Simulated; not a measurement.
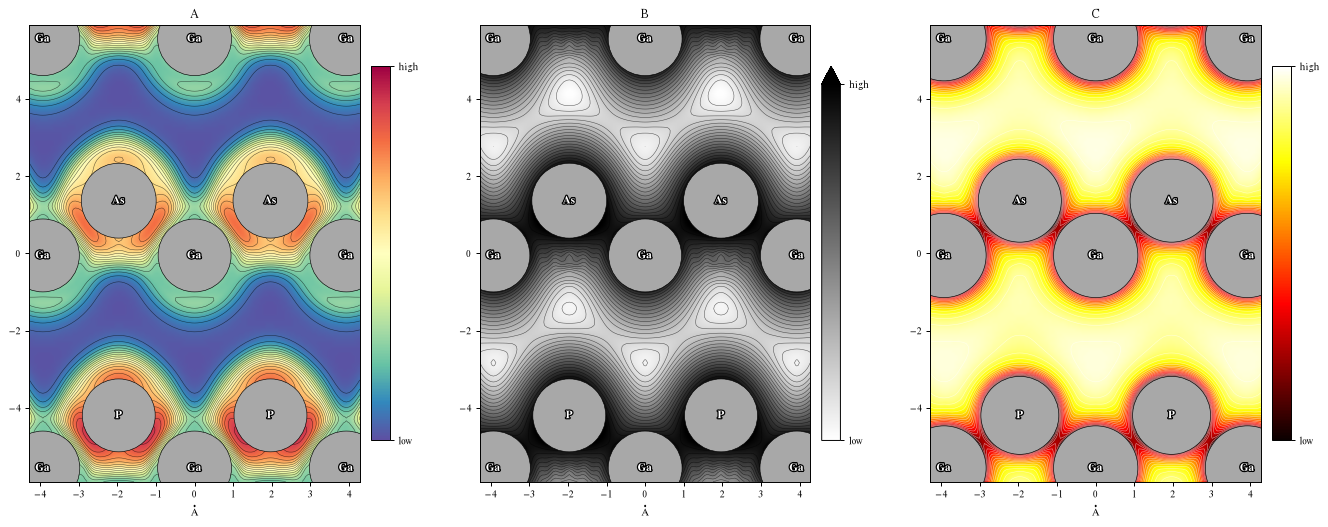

Ga2AsP: 3 fields on the (011) plane of the calculation cell, with unlabelled colour scales. Grey discs cover the atomic cores.

Space group R3m; a structure from a database of computed crystals, not necessarily the ambient phase.

Theory: DFT r2SCAN, scalar-relativistic, plane waves, PAW.

### The panels show electron localisation function, electrostatic potential energy of an electron and valence pseudo-density in some order. Assign them.

Panel A: electron localisation function. Panel B: valence pseudo-density. Panel C: electrostatic potential energy of an electron (low next to the atoms, rising into the space between them). From the grid: Ga–As (2.42 Å): ρ is about 0.53 e/Å³ halfway; the ELF peaks at about 0.80 between the atoms: a covalent bond.

The r2SCAN single point behind this (8 atoms in its input) took 46 s of wall time on 2 threads of Arm Neoverse V1, with a peak memory of 0.86 GiB. The host was shared, so the time is rough. The program was a development build.
